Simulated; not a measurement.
Convergence test: the smearing width is varied and all else is held.
The run: Ti$_{2}$O$_{3}$ (R-3c, 10 atoms in the cell), by DFT PBEsol, scalar-relativistic, plane waves, PAW; cutoff 420 eV, 6×6×6 k-mesh, Gaussian smearing.
ΔE is the free energy less its value at the smallest setting, 0.01 eV.
Dashed lines or grey bands mark the tolerance: 1 meV/atom and 0.005 eV/Å.
The atoms sit off their equilibrium sites.
Values: 0.4 eV, 0.2 eV, 0.1 eV, 0.05 eV and 0.01 eV.

### How do the results converge (to 1 meV/atom, 0.005 eV/Å and 0.1 GPa)?

The free energy is within 1 meV/atom of the smallest setting's value from 0.1 eV down. It is off by −15 meV/atom at 0.4 eV and −3.2 meV/atom at 0.2 eV. The largest force at the last setting but one, 0.05 eV, is still more than 0.005 eV/Å from the smallest setting's value, so the scan doesn't show it converged. It is 0.284 eV/Å at 0.4 eV, 0.298 eV/Å at 0.1 eV, 0.302 eV/Å at 0.05 eV and 0.313 eV/Å at 0.01 eV. The pressure is within 0.1 GPa of the smallest setting's value from 0.2 eV down. It is −6.03 GPa at 0.4 eV and −6.49 GPa at 0.01 eV. The free energy falls with the width because it holds the −TS term of the fractional occupations.

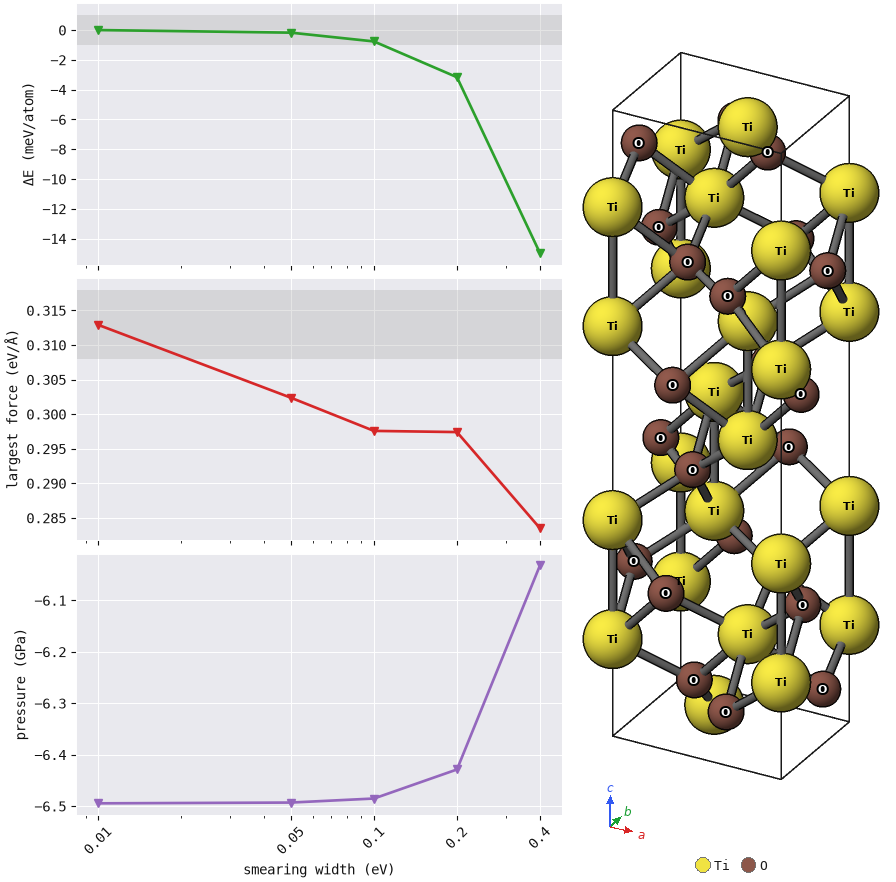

Beside the plot: the structure in its conventional cell.

Time and hardware: 5 timed runs behind this (PBEsol single point; inputs of 10 atoms) needed 8.1 to 12 s of wall time each (median 10 s), on 2 threads of Intel Xeon at 2.5 GHz (Skylake/Cascade Lake). Launch command: `dft run input.yaml --threads 2 --pin off --max-ram 5120MiB --backend cpu --events-out ev --progress --plain --runs-dir out`. The hosts were shared, so the times are rough. The program was a development build.
